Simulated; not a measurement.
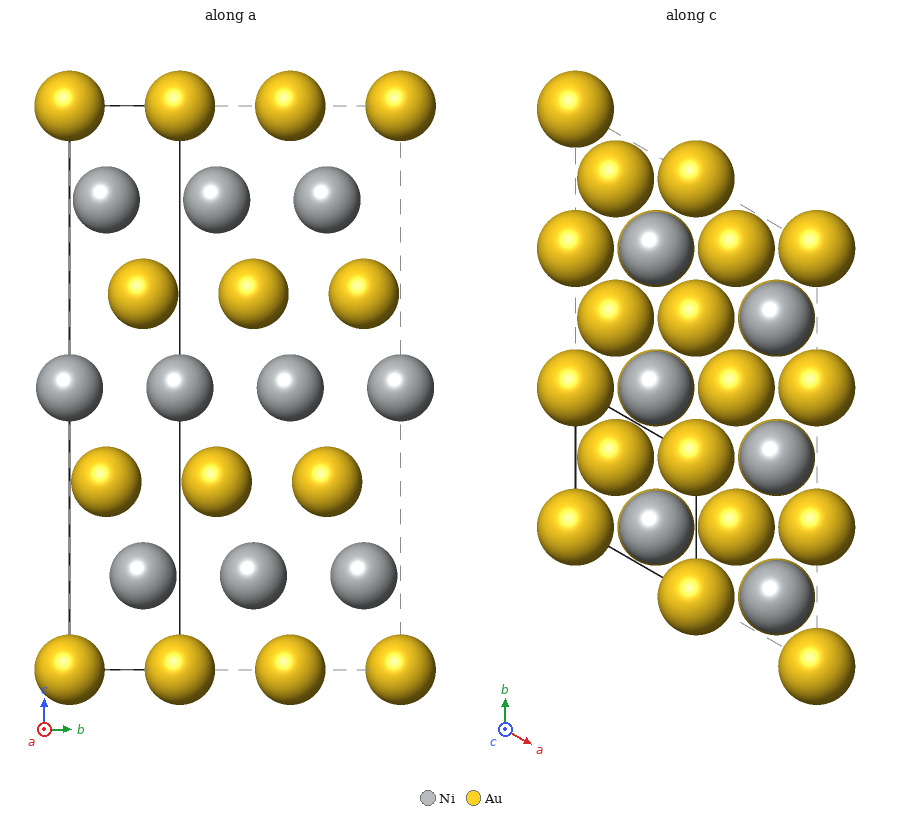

Structure drawing (spheres-only), viewed along the a axis and along the c axis. One conventional unit cell is drawn solid; the view covers 2×3×1 cells.

NiAu, space group R-3m (No. 166), a = 2.74 Å, b = 2.74 Å, c = 12.13 Å, α = 90.00°, β = 90.00°, γ = 120.00°.

The numbers come from an electronic-structure code, DFT PBE, scalar-relativistic, plane waves, PAW, using plane waves up to 420 eV, k-points about 0.15 Å⁻¹ apart, Gaussian smearing of 0.1 eV, collinear spins. The state is ferromagnetic, in a cell of 2 atoms.

### What does the calculation say: metal or gapped?

A metal: bands cross the Fermi level.

### State the hydrostatic pressure.

The computed pressure is 23.8 GPa (compressed: it would expand). The stress isn't hydrostatic: its largest component is 28.4 GPa in size.

The initial geometry was a structure listed in the Materials Project, with elements exchanged, so it need not be a known form of the compound. The cell was then strained or its atoms displaced on purpose. It was run through an electronic-structure code as a DFT input.

At this level of theory the cell isn't at rest (compressed, at 24 GPa), so its distances can differ from those at equilibrium, the more so the softer the solid, and its magnetic state may change on relaxation.

Cost: the PBE single point behind this (2 atoms in its input) took 2.5 min of wall time on one thread (processor not recorded). Launch command: `dft run input.yaml --threads 1 --pin off --max-ram 1331MiB --backend cpu --events-out ev --progress --plain --runs-dir out`. The program was a development build.
